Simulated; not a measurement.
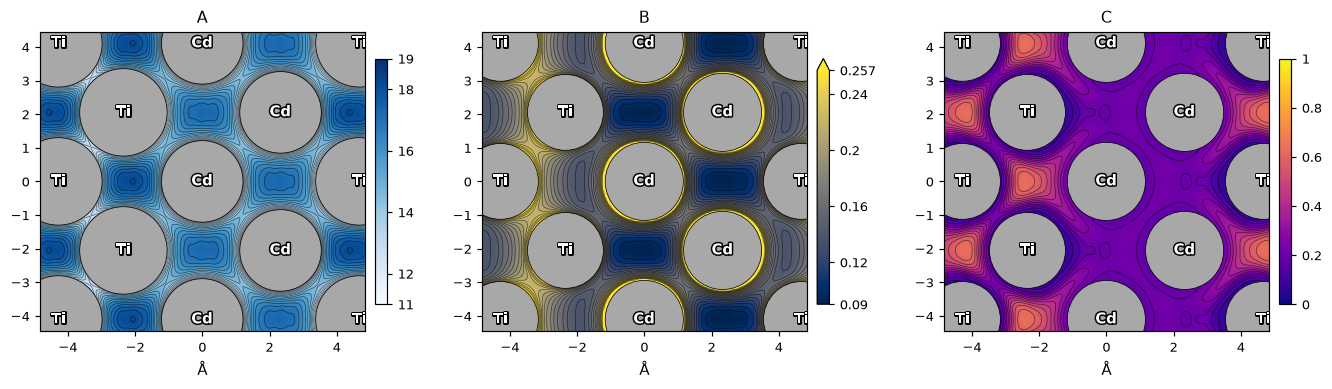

TiCd: 3 fields on the (110) plane of the conventional cell, with unlabelled colour scales. Grey discs cover the atomic cores.

Space group P4/nmm.

Method: Kohn-Sham DFT of a periodic cell, PBE, built-in PAW.

Question: The panels show electron localisation function, electrostatic potential energy of an electron and valence pseudo-density in some order. Assign them.

Answer: Panel A: electrostatic potential energy of an electron (low next to the atoms, rising into the space between them). Panel B: valence pseudo-density. Panel C: electron localisation function. From the grid: Ti–Ti (2.82 Å): ρ is about 0.22 e/Å³ halfway; the ELF is about 0.25 at the midpoint; no localised pair shows between them. Ti–Cd (3.12 Å): the density is about 0.16 e/Å³ at the midpoint; the ELF is about 0.30 at the midpoint.

Run time: the PBE single point behind this (4 atoms in its input) took 3.3 s of wall time on 2 threads of Intel Xeon at 2.7 GHz, with a peak memory of 0.42 GiB. The host was shared, and the program was a development build.
